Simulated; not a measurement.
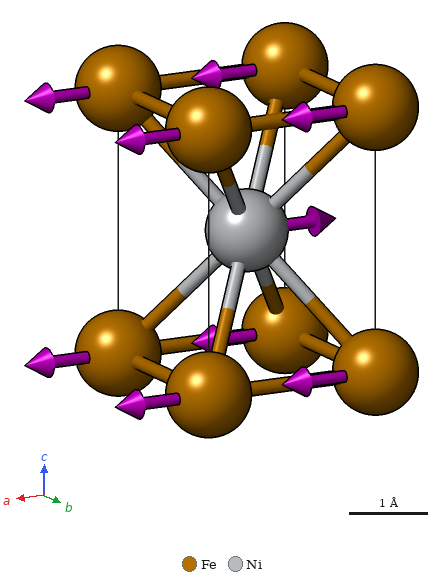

Lattice vibrations of a crystal of FeNi at 1.02 times its rest volume, space group P4/mmm (No. 123), at the zone centre. The optical levels lie at 209 (×2), 292 cm⁻¹. One mode is drawn. Displacements are drawn as purple arrows; their common scale and sign are arbitrary. The picture is a ball-and-stick view of the cell of the calculation, seen from a free direction.

The calculation used DFT LDA, scalar-relativistic, plane waves, PAW. (plane-wave cutoff 420 eV; k-point mesh 18 × 18 × 12; occupations gaussian; smearing width 0.2 eV; collinear spin)

The frequencies depend somewhat on the k-mesh and the smearing.

> Which of these frequencies is the drawn mode's?

The level at 209 cm⁻¹. This is the E_u mode (doubly degenerate; one member of the set is drawn), the lowest optical level, infrared-active by symmetry. The Fe sublattice moves against the Ni sublattice, along a; the kinetic energy is shared as Fe 51 %, Ni 49 %. In this calculation the crystal has no gap, so free carriers would screen its infrared response.

Cost: a run of the LDA phonon calculation behind this took 6 min of wall time on one thread of Arm Neoverse V1, with a peak memory of 1.8 GiB. Command: `dft run input.yaml --threads 1 --pin off --max-ram 3072MiB --backend cpu --events-out ev --progress --plain --runs-dir out`. The host was shared with other jobs. The program was a development build.
